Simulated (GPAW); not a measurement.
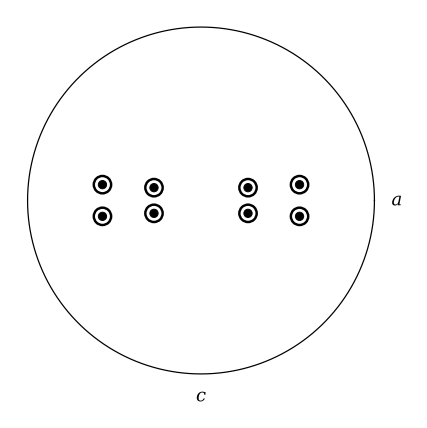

Stereographic projection: filled dots lie in the upper hemisphere, open rings in the lower. The b axis points at the viewer. The poles are all faces of one general form. Computed from the symmetry operations of a computed or model structure of composition ZnNi.

Identify the point group and its elements.

4/mmm (D4h), order 16, tetragonal system: one fourfold axis, four twofold axes, five mirror planes, an inversion centre.

Which physical properties does it allow?

It is centrosymmetric, so neither piezoelectric nor pyroelectric; it is not chiral.

Timing: a run of the PBE single point behind this (2 atoms in its input) took 70 s of wall time on one thread of Arm Neoverse V2. The host was shared, so the time is rough.
